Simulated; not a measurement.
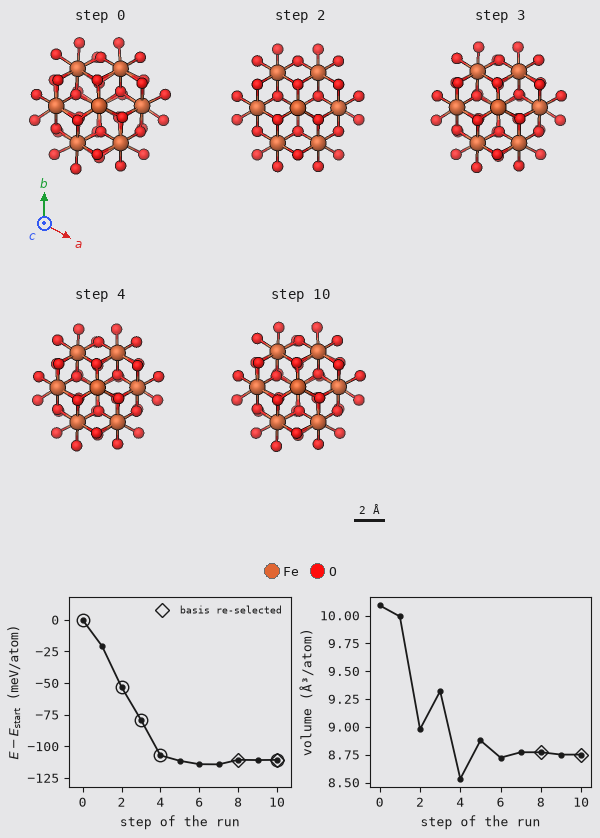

Frames of a relaxation of crystalline Fe₂O₃ (set up in R-3c) (coarse preliminary run), marked on the history of the run. A ball-and-stick model of the atoms within 5.0 Å of the atom that moves most (axes of the conventional cell (3 times the calculation's cell)), seen along the c axis. Lengths and directions refer to the drawn axes.

Method: DFT PBE, scalar-relativistic, plane waves, PAW.

The input:
```yaml
crystal:
  lattice:
    - [2.519, 1.4543453281, 4.5906666667]
    - [-2.519, 1.4543453281, 4.5906666667]
    - [0.0, -2.9086906562, 4.5906666667]
  atoms:
    - { symbol: Fe, position: [0.3553, 0.3553, 0.3553], spin: 3.23 }
    - { symbol: Fe, position: [0.1447, 0.1447, 0.1447], spin: 3.23 }
    - { symbol: Fe, position: [0.6447, 0.6447, 0.6447], spin: 3.23 }
    - { symbol: Fe, position: [0.8553, 0.8553, 0.8553], spin: 3.23 }
    - { symbol: O, position: [0.5559, 0.9441, 0.25], spin: 0.18 }
    - { symbol: O, position: [0.25, 0.5559, 0.9441], spin: 0.18 }
    - { symbol: O, position: [0.9441, 0.25, 0.5559], spin: 0.18 }
    - { symbol: O, position: [0.4441, 0.0559, 0.75], spin: 0.18 }
    - { symbol: O, position: [0.75, 0.4441, 0.0559], spin: 0.18 }
    - { symbol: O, position: [0.0559, 0.75, 0.4441], spin: 0.18 }
basis:
  ecutwfc: 420
kpoints:
  mp_grid: { grid: [6, 6, 6] }
hamiltonian:
  xc: pbe
scf:
  occupations: { method: gaussian, width: 0.1 }
output:
  forces: true
  stress: true
  eigenvalues: true
  populations: true
magnetization:
  spin_polarized: true
relax:
  adjacent_minimum: "off"
  f_tol: 0.05
  max_steps: 80
  cell: { stress_tol: 0.5 }
```

Launched with:
```bash
dft run input.yaml --threads 2 --pin off --max-ram 5120MiB --backend cpu --events-out ev --progress --plain --runs-dir out
```

Describe the path.

Answer. The largest moves relative to the cell, 0.13 Å, are those of Fe1, Fe2, Fe3 and Fe4. Fe1 goes along −c. Largest moves by element: Fe 0.13 Å, O 0.03 Å. The drawn cell changes as follows: a = b 5.038 → 4.772 Å (−5.3 %), c 13.772 → 13.311 Å (−3.3 %); the volume changes by −13.3 %. Near-neighbour distances that change, for instance: Fe1–Fe2 2.900 → 2.542 Å, Fe1–O5 2.116 → 1.962 Å, Fe1–O10 1.946 → 1.895 Å. Among the angles between lasting bonds that change: O5–Fe4–O10 162.2° → 169.4°, Fe3–O9–Fe4 86.5° → 80.8°, O5–Fe4–O6 102.5° → 97.2°. The space group stays R-3c (No. 167). Over 8 accepted moves (10 points after the start) the energy falls by 111 meV per atom. Largest force component: 0.88 eV/Å at the start, 0.0039 eV/Å at the end. The pressure goes from −4.01 to −0.02 GPa. The SCF was repeated twice at an unchanged geometry on a basis and grid sized afresh for the cell, which shifted the energy by 3.6 meV per atom at most. Cost: 12 min on 2 threads of AMD EPYC (Zen 3), with other jobs on the host, peak memory 0.69 GiB. Energy changes below include the shifts from bases selected anew. From step 0 to 2: Fe atoms move most (0.24 Å), volume −11.0 %, energy −53.1 meV per atom. From step 2 to 3: Fe atoms move most (0.11 Å), volume +3.8 %, energy −25.9 meV per atom. From step 3 to 4: Fe atoms move most (0.02 Å), volume −8.5 %, energy −28.1 meV per atom. From step 4 to 10: Fe atoms move most (0.02 Å), volume +2.5 %, energy −3.6 meV per atom.
